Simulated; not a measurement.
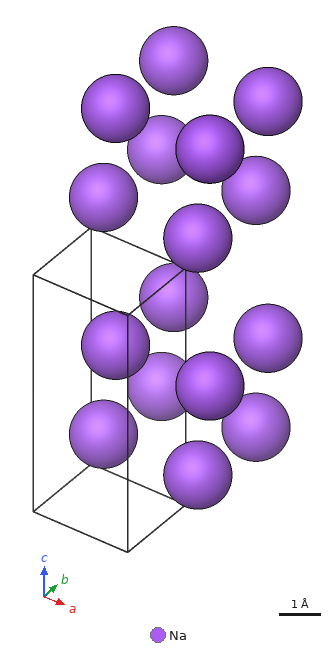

The starting point is a symmetric starting cell of Na. A spheres-only model of the cell of the calculation, repeated 2 × 2 × 2 with one cell outlined, seen slightly off an axis.

These are results of an electronic-structure code, DFT PBEsol, scalar-relativistic, plane waves, PAW, not measurements. (plane-wave cutoff 420 eV; k-point mesh 15 × 15 × 8; occupations gaussian; smearing width 0.1 eV; no spin polarisation)

Now this is done to it. All lengths are scaled by −2.1 % (volume −6.2 %), the atoms keeping their fractional coordinates. No relaxation follows. The starting cell wasn't computed here and needn't be at equilibrium, so the pressure needn't be due to the change alone.

What does the calculation give for the changed structure?

Answer. Among the bonded contacts that change: Na–Na 3.768 → 3.688 Å. The space group stays P6_3/mmc (No. 194). The pressure is 0.2 GPa (not all of it need come from the change, since the unchanged cell can be under pressure at this level too). All forces vanish by symmetry.

The changed structure in the same view:

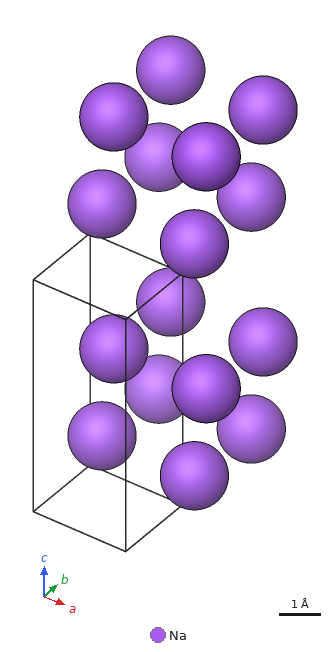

Cost: the PBEsol single point behind this (2 atoms in its input) took 7.2 s of wall time on one thread (processor not recorded). Launch command: `dft run input.yaml --threads 1 --pin off --max-ram 1331MiB --backend cpu --events-out ev --progress --plain --runs-dir out`. The program was a development build.
